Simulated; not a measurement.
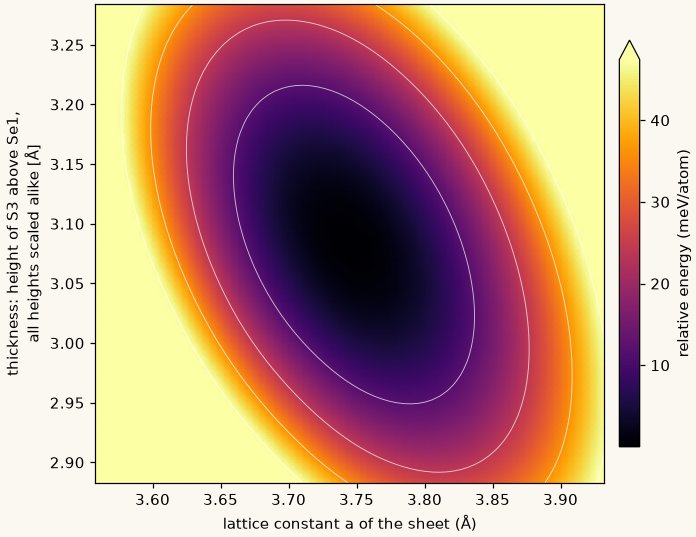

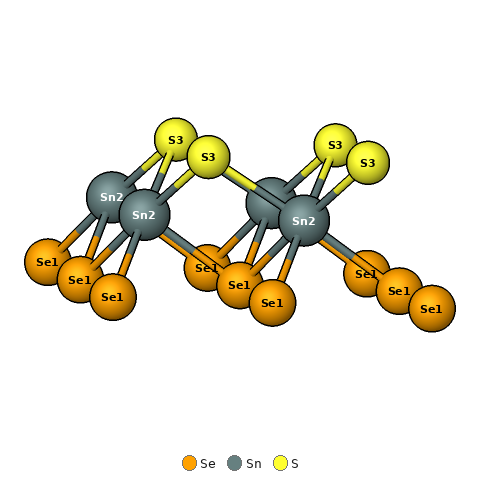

Energy landscape of a two-dimensional sheet of SnSeS (3 atoms in the cell). The lattice constant and the thickness of a sheet are varied, nothing relaxed. First axis: lattice constant a of the sheet (both vectors scaled alike). Second axis: thickness: height of S3 above Se1, all heights scaled alike. Grid: 7 × 7 points. Points are written as (first, second). Energies are in meV/atom, from the lowest grid point. The calculation used DFT PBE+D3(BJ), scalar-relativistic, plane waves, PAW. Settings: cutoff 420 eV, k-mesh 9×9×1, gaussian smearing 0.02 eV, no spin polarisation.

The picture shows a smooth colour map with a few white contour lines, one colour for all values above the top of the scale. Between grid points the surface is interpolated. The second picture is the structure at the lowest point.

Q: What does the map say about the system?

A: The lowest grid point is at (3.745 Å, 3.084 Å). It is the only kind of minimum in the scanned range. The highest grid point, (3.558 Å, 2.883 Å), lies 175 meV/atom above the lowest. Round the minimum the valley is somewhat tilted: raising the first coordinate shifts the best value of the second coordinate downwards (coupling k₁₂/√(k₁₁k₂₂) about 0.4).

Each point was launched as `dft run input.yaml --threads 1 --pin off --max-ram 3072MiB --backend cpu --events-out ev --progress --plain --runs-dir out`. The whole map (49 points run) took 9.4 min on 1 thread of Arm Neoverse V2, on a shared host.
